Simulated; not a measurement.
# Geometry relaxation of CO2 (part 2 of 2)

CO2 (Cmce, 6 atoms in the cell); DFT, PBE, plane-wave PAW, default files, scalar-relativistic, no spin polarisation; cutoff 420 eV, 9×9×5 k-mesh, Fermi–Dirac smearing of 0.01 eV. The structure derives from a Materials Project entry. It belongs to a series of runs on one base structure; here: ions relaxed at fixed cell.

Geometry of the input (Å; fractional positions):
```
2.6359  -2.3874  0.0000
2.6359  2.3874  0.0000
0.0000  0.0000  6.5872
C  0.0000  0.0000  0.0000
C  0.5000  0.5000  0.5000
O  0.8065  0.1935  0.8918
O  0.1935  0.8065  0.1082
O  0.6935  0.3065  0.3918
O  0.3065  0.6935  0.6082
```

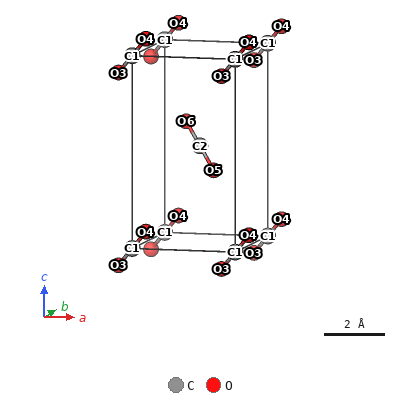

Figure 1. The geometry at step 2 of the log (ball-and-stick view of the cell of the calculation, seen slightly off an axis; atoms are numbered from 1 in the order of the input).

### The program's output, continued
```
--- Per-component energies (eV) ---
  E_band       = -282.809134
  E_kinetic    = 871.445896
  E_local      = -2305.340289  (includes V_loc(G=0)·N_el)
  E_nonlocal   = 250.084073
  E_hartree    = 771.525486
  E_xc         = -383.236565
  E_vxc        = -484.374815  (∫ρ·V_xc dr)
  E_paw        = -831.834371  (= ΣΔE_a)
  E_vpaw       = -157.684875  (= ΣTr[D̂ρ^β])
  E_aug_tail   = 0.009820  (compensation charges beyond the density's cutoff)
  E_ewald      = -1142.344404
  E_smearing   = -0.000000  (= −TS)
  E_closure    = -0.000000  (closes the sum)
  Σ components = -2769.690353   (vs F -2769.690353, Δ=0.00e0)
--- Forces (eV/Å), atoms counted from 1 ---
  atom   1  C     -0.00000000     0.00000000    -0.00000000
  atom   2  C      0.00000000     0.00000000     0.00000000
  atom   3  O      0.00000000     0.00957560    -0.00971483
  atom   4  O      0.00000000    -0.00957560     0.00971483
  atom   5  O      0.00000000    -0.00957560    -0.00971483
  atom   6  O      0.00000000     0.00957560     0.00971483
  max |Σ_I F_I| component: 8.13e-20 eV/Å
--- Stress (GPa, compression-positive) ---
        2.390062       0.000000      -0.000000
        0.000000       2.292619       0.000000
       -0.000000       0.000000       2.139570
  P = ⅓ Tr σ = 2.2741 GPa (22.741 kbar)
--- PAW observables at the nuclei: V_zz in 10²¹ V/m², potentials from the cell's mean, atoms counted from 1 ---
  atom   1  C  V_zz =    -2.920280   η = 0.0165   by run symmetry: allowed
            electrostatic potential = -405.026620 V   contact ρ = 869.154681 e/Å³
  atom   2  C  V_zz =    -2.920280   η = 0.0165   by run symmetry: allowed
            electrostatic potential = -405.026620 V   contact ρ = 869.154681 e/Å³
  atom   3  O  V_zz =    +7.169498   η = 0.0305   by run symmetry: allowed   C_q = -4.4345 MHz
            electrostatic potential = -614.243989 V   contact ρ = 2159.382448 e/Å³
  atom   4  O  V_zz =    +7.169498   η = 0.0305   by run symmetry: allowed   C_q = -4.4345 MHz
            electrostatic potential = -614.243989 V   contact ρ = 2159.382448 e/Å³
  atom   5  O  V_zz =    +7.169498   η = 0.0305   by run symmetry: allowed   C_q = -4.4345 MHz
            electrostatic potential = -614.243989 V   contact ρ = 2159.382448 e/Å³
  atom   6  O  V_zz =    +7.169498   η = 0.0305   by run symmetry: allowed   C_q = -4.4345 MHz
            electrostatic potential = -614.243989 V   contact ρ = 2159.382448 e/Å³
--- Band table (eV; the first three rows and the last of 75) ---
  k-point 0: bands = ["-22.2123", "-22.0416", "-21.0220", "-20.9406", "-6.8051", "-6.7491", "-6.4973", "-5.5750", "-4.9870", "-4.9820", "-4.9608", "-4.8895", "-2.4085", "-2.3581", "-2.0555", "-2.0026", "5.1842", "5.6696", "6.2264", "6.3351", "7.2336", "8.1151"]
  k-point 1: bands = ["-22.1974", "-22.0595", "-21.0126", "-20.9471", "-6.8471", "-6.8371", "-6.2917", "-5.5495", "-5.0528", "-5.0194", "-4.9739", "-4.8991", "-2.3753", "-2.3203", "-2.0901", "-2.0295", "5.3683", "5.7293", "6.2666", "6.3348", "7.1260", "7.6569"]
  k-point 2: bands = ["-22.1571", "-22.1046", "-20.9899", "-20.9650", "-6.9132", "-6.8957", "-5.9377", "-5.6197", "-5.1657", "-5.1032", "-4.9520", "-4.9235", "-2.2880", "-2.2234", "-2.1793", "-2.1104", "5.8887", "5.8985", "6.0934", "6.6131", "6.6646", "6.9771"]
  k-point 74: bands = ["-21.9275", "-21.9043", "-21.0664", "-21.0641", "-7.1622", "-7.0604", "-6.2443", "-6.1080", "-5.8485", "-5.6436", "-5.4925", "-5.2857", "-2.1705", "-1.9825", "-1.8387", "-1.6510", "6.7040", "7.0543", "7.3607", "7.3989", "9.4801", "9.9416"]
--- Relaxed structure (3 steps of the walk, 3 accepted, 0 SCFs on fresh bases) ---
  F+E_penalty+E_count = -2769.69035340 eV   max|allowed force component| = 9.715e-3 eV/Å
  atoms:
    - { symbol: C, position: [-6.65957516796933e-37, -6.65957516796933e-37, 2.194571901305926e-20] }
    - { symbol: C, position: [0.5, 0.5, 0.5] }
    - { symbol: O, position: [0.8053605932798233, 0.1946394067201767, 0.8926152722180477] }
    - { symbol: O, position: [0.1946394067201767, 0.8053605932798233, 0.10738472778195232] }
    - { symbol: O, position: [0.6946394067201767, 0.30536059327982334, 0.3926152722180477] }
    - { symbol: O, position: [0.30536059327982334, 0.6946394067201767, 0.6073847277819523] }
--- Löwdin populations: 6 sites ---
  site symbol       q [e]
     0      C      3.2305
     1      C      3.2305
     2      O      6.2731
     3      O      6.2731
     4      O      6.2731
     5      O      6.2731
  spilling = 0.013953 (of n_electrons = 32.000000)
```

### File populations.tsv
```
# site	symbol	l	j	q
# orbitals = lowdin
# n_electrons = 32.000000
# spilling = 0.013953
0	C	0_2S	-	0.750942
0	C	1_2P	-	2.479510
1	C	0_2S	-	0.750942
1	C	1_2P	-	2.479510
2	O	0_2S	-	1.646778
2	O	1_2P	-	4.626371
3	O	0_2S	-	1.646778
3	O	1_2P	-	4.626371
4	O	0_2S	-	1.646778
4	O	1_2P	-	4.626371
5	O	0_2S	-	1.646778
5	O	1_2P	-	4.626371
```

### File rho_z.tsv
```
# z_ang	rho[e/angstrom^3]
# format = dft-planar-average/11
# lattice	2.635911230	-2.387378120	0.000000000
# lattice	2.635911230	2.387378120	0.000000000
# lattice	0.000000000	0.000000000	6.587174910
# sites	6
# site	6	-0.000000000	0.000000000	0.000000000
# site	6	2.635911230	0.000000000	3.293587455
# site	8	2.635911230	-1.458022398	5.879812925
# site	8	2.635911230	1.458022398	0.707361985
# site	8	2.635911230	-0.929355722	2.586225470
# site	8	2.635911230	0.929355722	4.000949440
0.000000	4.080034e-1
0.146382	4.295421e-1
0.292763	4.893832e-1
0.439145	5.614227e-1
0.585527	6.060982e-1
0.731908	5.942758e-1
0.878290	5.164277e-1
1.024672	3.872939e-1
1.171053	2.504054e-1
1.317435	1.503089e-1
1.463817	9.614259e-2
1.610198	7.545502e-2
1.756580	8.224053e-2
1.902962	1.182159e-1
2.049343	1.942509e-1
2.195725	3.164612e-1
2.342107	4.561318e-1
2.488488	5.633602e-1
2.634870	6.083339e-1
2.781252	5.894200e-1
2.927633	5.263767e-1
3.074015	4.556801e-1
3.220397	4.134015e-1
3.366778	4.134015e-1
3.513160	4.556801e-1
3.659542	5.263767e-1
3.805923	5.894200e-1
3.952305	6.083339e-1
4.098687	5.633602e-1
4.245068	4.561318e-1
4.391450	3.164612e-1
4.537832	1.942509e-1
4.684213	1.182159e-1
4.830595	8.224053e-2
4.976977	7.545502e-2
5.123358	9.614259e-2
5.269740	1.503089e-1
5.416122	2.504054e-1
5.562503	3.872939e-1
5.708885	5.164277e-1
5.855267	5.942758e-1
6.001648	6.060982e-1
6.148030	5.614227e-1
6.294412	4.893832e-1
6.440793	4.295421e-1
```

### File v_z.tsv
```
# z_ang	v_es[eV]	v_tot[eV]
# format = dft-planar-average/11
# xc	pbe
# density_cutoff_ev	1680
# datasets	C=:simpson_from_first_knot:soft	O=:simpson_from_first_knot:soft
# lattice	2.635911230	-2.387378120	0.000000000
# lattice	2.635911230	2.387378120	0.000000000
# lattice	0.000000000	0.000000000	6.587174910
# sites	6
# site	6	-0.000000000	0.000000000	0.000000000
# site	6	2.635911230	0.000000000	3.293587455
# site	8	2.635911230	-1.458022398	5.879812925
# site	8	2.635911230	1.458022398	0.707361985
# site	8	2.635911230	-0.929355722	2.586225470
# site	8	2.635911230	0.929355722	4.000949440
0.000000	-2.345509e0	-1.190253e1
0.146382	-2.541459e0	-1.210833e1
0.292763	-2.431667e0	-1.198697e1
0.439145	-1.831234e0	-1.128075e1
0.585527	-1.038536e0	-1.024029e1
0.731908	-1.651321e-1	-8.956757e0
0.878290	9.483455e-1	-7.317866e0
1.024672	2.384244e0	-5.258094e0
1.171053	3.945823e0	-3.106604e0
1.317435	5.486346e0	-9.901720e-1
1.463817	6.380735e0	3.360410e-1
1.610198	6.556876e0	7.059713e-1
1.756580	6.521777e0	6.041983e-1
1.902962	6.046679e0	-1.847580e-1
2.049343	4.751861e0	-2.008408e0
2.195725	3.149472e0	-4.192726e0
2.342107	1.643907e0	-6.313487e0
2.488488	3.411263e-1	-8.204016e0
2.634870	-6.102946e-1	-9.622608e0
2.781252	-1.452314e0	-1.080009e1
2.927633	-2.165023e0	-1.168147e1
3.074015	-2.570631e0	-1.213999e1
3.220397	-2.415068e0	-1.197510e1
3.366778	-2.415068e0	-1.197510e1
3.513160	-2.570631e0	-1.213999e1
3.659542	-2.165023e0	-1.168147e1
3.805923	-1.452314e0	-1.080009e1
3.952305	-6.102946e-1	-9.622608e0
4.098687	3.411263e-1	-8.204016e0
4.245068	1.643907e0	-6.313487e0
4.391450	3.149472e0	-4.192726e0
4.537832	4.751861e0	-2.008408e0
4.684213	6.046679e0	-1.847580e-1
4.830595	6.521777e0	6.041983e-1
4.976977	6.556876e0	7.059713e-1
5.123358	6.380735e0	3.360410e-1
5.269740	5.486346e0	-9.901720e-1
5.416122	3.945823e0	-3.106604e0
5.562503	2.384244e0	-5.258094e0
5.708885	9.483455e-1	-7.317866e0
5.855267	-1.651321e-1	-8.956757e0
6.001648	-1.038536e0	-1.024029e1
6.148030	-1.831234e0	-1.128075e1
6.294412	-2.431667e0	-1.198697e1
6.440793	-2.541459e0	-1.210833e1
```

### Trajectory as extended XYZ (Å, eV, eV/Å), 3 frames, from step=1 to step=3
```
6
Lattice="2.6359 -2.3874 0.0000 2.6359 2.3874 0.0000 0.0000 0.0000 6.5872" Properties=species:S:1:pos:R:3:forces:R:3 step=1 energy=-2769.68992
C     0.0000    0.0000    0.0000    0.0000   0.0000   0.0000
C     2.6359    0.0000    3.2936    0.0000   0.0000   0.0000
O     2.6359   -1.4635    5.8747    0.0000   0.1164  -0.0841
O     2.6359    1.4635    0.7124    0.0000  -0.1164   0.0841
O     2.6359   -0.9239    2.5811    0.0000  -0.1164  -0.0841
O     2.6359    0.9239    4.0060    0.0000   0.1164   0.0841
6
Lattice="2.6359 -2.3874 0.0000 2.6359 2.3874 0.0000 0.0000 0.0000 6.5872" Properties=species:S:1:pos:R:3:forces:R:3 step=2 energy=-2769.69035
C     0.0000    0.0000    0.0000    0.0000   0.0000   0.0000
C     2.6359    0.0000    3.2936    0.0000   0.0000   0.0000
O     2.6359   -1.4580    5.8798    0.0000   0.0095  -0.0097
O     2.6359    1.4580    0.7074    0.0000  -0.0095   0.0097
O     2.6359   -0.9294    2.5862    0.0000  -0.0095  -0.0097
O     2.6359    0.9294    4.0009    0.0000   0.0095   0.0097
6
Lattice="2.6359 -2.3874 0.0000 2.6359 2.3874 0.0000 0.0000 0.0000 6.5872" Properties=species:S:1:pos:R:3:forces:R:3 step=3 energy=-2769.69035
C     0.0000    0.0000    0.0000    0.0000   0.0000   0.0000
C     2.6359    0.0000    3.2936    0.0000   0.0000   0.0000
O     2.6359   -1.4580    5.8798    0.0000   0.0096  -0.0097
O     2.6359    1.4580    0.7074    0.0000  -0.0096   0.0097
O     2.6359   -0.9294    2.5862    0.0000  -0.0096  -0.0097
O     2.6359    0.9294    4.0009    0.0000   0.0096   0.0097
```

### Key numbers

| quantity | value |
| --- | --- |
| outcome | converged |
| space group (tolerance 0.01 Å) | Cmce (64) |
| electrons treated | 32 |
| free energy | −2769.6904 eV |
| Fermi energy | 1.870 eV |
| gap on the k-point mesh | 6.64 eV |
| pressure | 2.27 GPa |
| final volume | 82.91 Å³ |
| field gradient V_zz (10²¹ V/m²) | C −2.92, C −2.92, O 7.17, O 7.17, O 7.17, O 7.17 |
| largest force (length of the vector) at the end | 0.014 eV/Å |
| final cell | a = 3.556 Å, b = 3.556 Å, c = 6.587 Å, α = 90.00°, β = 90.00°, γ = 84.34° |
| hardware | 1 thread of Arm Neoverse V1, 24 GiB of memory available, shared host |
| wall time | 20 s |
| peak memory | 0.41 GiB |

### Notes

Warnings of the run: the SCF threshold is looser than advised for the printed stress.
